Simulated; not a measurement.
**C: a failed or faulty run and its cure**

System: C (R-3m, 2 atoms in the cell).
Method of run A: DFT, LDA, plane waves, PAW, no spin polarisation.

The structure derives from an entry of the Crystallography Open Database. Some settings of this run were made unusual or wrong on purpose. Text and figures count atoms from 1; the logs count them from 0 in places.

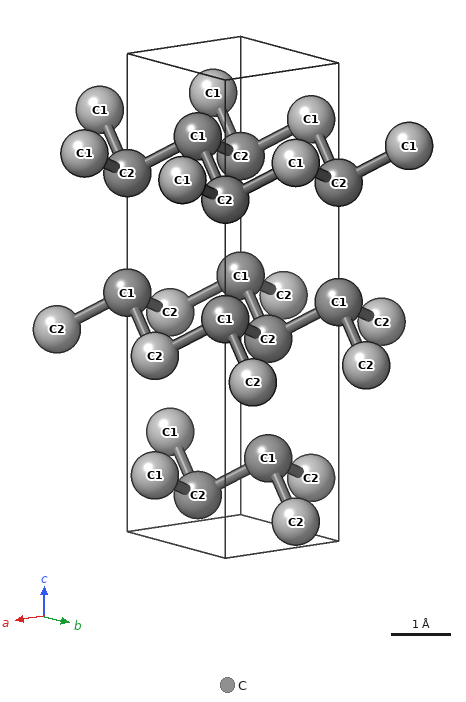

**Figure 1.** The structure (ball-and-stick view of the cell 3 times as large as that of the calculation, set on its symmetry axes, seen at an oblique angle; neighbours outside the cell are drawn fainter; atoms are numbered from 1 in the order of the input). Near neighbours in the crystal (not all of them lie inside the picture): C has 3 C at 1.42 Å.

## Input, run A
```yaml
crystal:
  lattice:
    - [0.6973314237, 2.1916130458, 2.1916130458]
    - [2.1916130458, 0.6973314237, 2.1916130458]
    - [2.1916130458, 2.1916130458, 0.6973314237]
  atoms:
    - { symbol: C, position: [0.5, 0.5, 0.5] }
    - { symbol: C, position: [0.75, 0.75, 0.75] }
basis:
  ecutwfc: 420
kpoints:
  mp_grid: { grid: [1, 1, 1] }
hamiltonian:
  xc: lda
scf:
  occupations: { method: gaussian, width: 0.05 }
  max_iter: 60
output:
  forces: true
  eigenvalues: true
  stress: true
```

Command:
```bash
dft run input.yaml --threads 1 --pin off --max-ram 2560MiB --backend cpu --events-out ev --progress --plain --runs-dir out
```

Hardware: 1 thread of Intel Xeon @ 2.70GHz, 189 GiB of memory available, shared host.

## Output, shortened to warnings, some set-up lines, iterations and results (run A)
```
Basis set: ecut = 420 eV, 231 PW (Γ), FFT grids on a1−a3, a2−a3, a3
Symmetry: 12 space group operations
k-points: 1
Initial density: superposition of atomic densities (neutral atoms: chi_scale 0, normalization atom), corrected by the library's trained network
[...]
SCF iter   1: F=—  HF=-472.220637 eV  |F-HF|=—  |Δ(HF+E_count)|=         —  Δρ=1.50e-1  dr2=3.59e0  ethr=1.77e-3  ⟨swp⟩=6.0  Hψ=57  notcnv=0
SCF iter   2: F=—  HF=-471.231441 eV  |F-HF|=—  |Δ(HF+E_count)|=   9.89e-1  Δρ=1.03e-1  dr2=1.87e0  ethr=1.77e-3  ⟨swp⟩=2.0  Hψ=23  notcnv=0
SCF iter   3: F=—  HF=-470.201627 eV  |F-HF|=—  |Δ(HF+E_count)|=    1.03e0  Δρ=1.93e-2  dr2=7.03e-2  ethr=1.77e-3  ⟨swp⟩=3.0  Hψ=21  notcnv=0
SCF iter   4: F=—  HF=-470.162473 eV  |F-HF|=—  |Δ(HF+E_count)|=   3.92e-2  Δρ=1.10e-3  dr2=4.48e-5  ethr=8.78e-4  ⟨swp⟩=2.0  Hψ=23  notcnv=0
SCF iter   5: F=—  HF=-470.162520 eV  |F-HF|=—  |Δ(HF+E_count)|=   4.70e-5  Δρ=1.72e-4  dr2=1.73e-6  ethr=5.59e-7  ⟨swp⟩=2.0  Hψ=11  notcnv=0
SCF iter   6: F=—  HF=-470.162520 eV  |F-HF|=—  |Δ(HF+E_count)|=   6.49e-7  Δρ=4.74e-5  dr2=1.33e-7  ethr=1.25e-9  ⟨swp⟩=6.0  Hψ=49  notcnv=0
SCF iter   7: F=-470.162520 eV  HF=-470.162520 eV  |F-HF|=5.71e-10  |Δ(HF+E_count)|=   4.22e-8  Δρ=2.26e-6  dr2=7.91e-10  ethr=1.25e-9  ⟨swp⟩=4.0  Hψ=25  notcnv=0
SCF 1 converged in 7 iterations: F = -470.162520 eV  dr2 = 7.91e-10
SCF converged after 7 iterations
Free energy (F): -470.162520 eV
Harris-Foulkes:  -470.162520 eV  (|F-HF|=5.71e-10)
Internal energy: -470.106101 eV  (E = F + TS)
E sigma→0 (E₀):  -470.134310 eV
Entropy (-TS):   -0.056419 eV (-28.209 meV/atom)
Fermi energy:    12.611943 eV
--- Per-component energies (eV) ---
  E_band       = 29.441444
  E_kinetic    = 193.902013
  E_local      = -154.939769  (includes V_loc(G=0)·N_el)
  E_nonlocal   = 59.761634
  E_hartree    = 32.803400
  E_xc         = -94.630638
  E_vxc        = -117.653750  (∫ρ·V_xc dr)
  E_paw        = -185.377830  (= ΣΔE_a)
  E_vpaw       = -17.235751  (= ΣTr[D̂ρ^β])
  E_aug_tail   = 0.000021  (compensation charges beyond the density's cutoff)
  E_ewald      = -321.750596
  E_core_change = 0.125665  (= ΣΔE_core)
  E_smearing   = -0.056419  (= −TS)
  E_closure    = 0.000000  (closes the sum)
  Σ components = -470.162520   (vs F -470.162520, Δ=0.00e0)
--- Forces (eV/Å), atoms counted from 1 ---
  atom   1  C      9.71235732     9.71235732     9.71235732
  atom   2  C     -9.71235732    -9.71235732    -9.71235732
  max |Σ_I F_I| component: 1.78e-15 eV/Å
--- Stress (GPa, compression-positive) ---
      123.849702     177.106245     177.106245
      177.106245     123.849702     177.106245
      177.106245     177.106245     123.849702
  P = ⅓ Tr σ = 123.8497 GPa (1238.497 kbar)
```

Q: Diagnose this run and give a change of the input that cures it.

A: This input holds a deliberate fault: one k-point for a small cell (`kpoints.mp_grid.grid`). One point cannot sample the zone of a small cell. The run converged all the same; its numbers are those of the faulty input and shouldn't be used.

A run of the same system that converges differs from this input as follows (lines with − go, lines with + come):
```diff
-  mp_grid: { grid: [1, 1, 1] }
+  mp_grid: { grid: [12, 12, 12] }
-  max_iter: 60
```

## Output, shortened to warnings, some set-up lines, iterations and results (run B)
```
Basis set: ecut = 420 eV, 231 PW (Γ), FFT grids on a1−a3, a2−a3, a3
Symmetry: 12 space group operations
k-points: 189 of 1728
Initial density: superposition of atomic densities (neutral atoms: chi_scale 0, normalization atom), corrected by the library's trained network
[...]
SCF iter   1: F=—  HF=-480.599200 eV  |F-HF|=—  |Δ(HF+E_count)|=         —  Δρ=1.79e-2  dr2=2.01e-2  ethr=1.77e-3  ⟨swp⟩=4.8  Hψ=10069  notcnv=0
SCF iter   2: F=—  HF=-480.595039 eV  |F-HF|=—  |Δ(HF+E_count)|=   4.16e-3  Δρ=1.01e-2  dr2=6.96e-3  ethr=2.52e-4  ⟨swp⟩=1.0  Hψ=3027  notcnv=0
SCF iter   3: F=—  HF=-480.592973 eV  |F-HF|=—  |Δ(HF+E_count)|=   2.07e-3  Δρ=4.16e-4  dr2=1.25e-5  ethr=8.69e-5  ⟨swp⟩=2.4  Hψ=2530  notcnv=0
SCF iter   4: F=—  HF=-480.592964 eV  |F-HF|=—  |Δ(HF+E_count)|=   9.69e-6  Δρ=6.46e-5  dr2=1.43e-7  ethr=1.56e-7  ⟨swp⟩=2.3  Hψ=2101  notcnv=0
SCF iter   5: F=-480.592964 eV  HF=-480.592964 eV  |F-HF|=2.14e-9  |Δ(HF+E_count)|=   4.80e-8  Δρ=7.39e-6  dr2=3.52e-9  ethr=1.79e-9  ⟨swp⟩=2.1  Hψ=1977  notcnv=0
SCF iter   6: F=-480.592964 eV  HF=-480.592964 eV  |F-HF|=7.84e-12  |Δ(HF+E_count)|=   1.26e-9  Δρ=9.62e-7  dr2=2.27e-11  ethr=4.40e-11  ⟨swp⟩=2.3  Hψ=5116  notcnv=0
SCF 1 converged in 6 iterations: F = -480.592964 eV  dr2 = 2.27e-11
SCF converged after 6 iterations
Free energy (F): -480.592964 eV
Harris-Foulkes:  -480.592964 eV  (|F-HF|=7.84e-12)
Internal energy: -480.592525 eV  (E = F + TS)
E sigma→0 (E₀):  -480.592744 eV
Entropy (-TS):   -0.000439 eV (-0.219 meV/atom)
Fermi energy:    13.225919 eV
--- Per-component energies (eV) ---
  E_band       = 31.358714
  E_kinetic    = 191.369464
  E_local      = -173.379736  (includes V_loc(G=0)·N_el)
  E_nonlocal   = 59.042676
  E_hartree    = 45.838274
  E_xc         = -98.075796
  E_vxc        = -122.096658  (∫ρ·V_xc dr)
  E_paw        = -183.762494  (= ΣΔE_a)
  E_vpaw       = -15.253613  (= ΣTr[D̂ρ^β])
  E_aug_tail   = 0.000019  (compensation charges beyond the density's cutoff)
  E_ewald      = -321.750596
  E_core_change = 0.125665  (= ΣΔE_core)
  E_smearing   = -0.000439  (= −TS)
  E_closure    = -0.000000  (closes the sum)
  Σ components = -480.592964   (vs F -480.592964, Δ=0.00e0)
--- Forces (eV/Å), atoms counted from 1 ---
  atom   1  C     -1.94627253    -1.94627253    -1.94627253
  atom   2  C      1.94627253     1.94627253     1.94627253
  max |Σ_I F_I| component: 4.44e-16 eV/Å
--- Stress (GPa, compression-positive) ---
       90.096404    -103.886692    -103.886692
     -103.886692      90.096404    -103.886692
     -103.886692    -103.886692      90.096404
  P = ⅓ Tr σ = 90.0964 GPa (900.964 kbar)
```

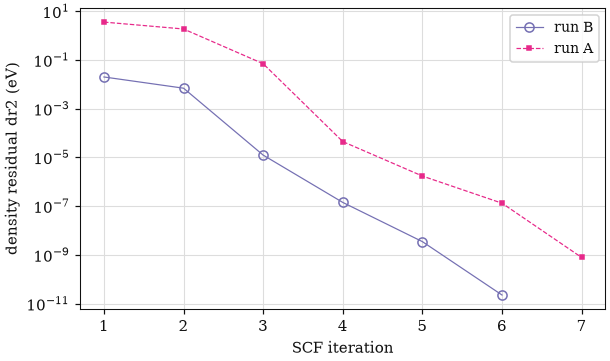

**Figure 2.** Convergence of the two runs: density residual dr2 against the SCF iteration. Run B takes 6 iterations in all, and run A takes 7.

## The two runs side by side

| quantity | run A | run B |
| --- | --- | --- |
| outcome | converged | converged |
| free energy per atom (eV) | −235.0813 | −240.2965 |
| energy per atom, smearing taken to zero (eV) | −235.0672 | −240.2964 |
| gap on the mesh (eV) | 0.00 | 0.00 |
| pressure (GPa) | 123.85 | 90.10 |
| largest force (eV/Å) | 16.822 | 3.371 |
| SCF iterations | 7 | 6 |
| irreducible k-points | 1 | 189 |
| plane waves at Γ | 231 | 231 |

The free energy of run B is 5215.2 meV per atom lower, which comes mainly from the change of mesh; a solver setting shouldn't move a converged energy. The pressure goes from 123.85 to 90.10 GPa. The largest force goes from 16.822 to 3.371 eV/Å. The SCF takes 6 iterations against 7. The irreducible k-points go from 1 to 189.

Notes on run B: The cell is under a pressure of 90 GPa at this level, so it is not at its equilibrium volume.

Timing: of two timed runs behind this (inputs of 2 atoms), the shorter needed 0.43 s of wall time and the longer 1.2 s, on one thread of Intel Xeon at 2.7 GHz. Of these: LDA single point, 1.2 s. The machines were shared, so the times are rough. The program was a development build.
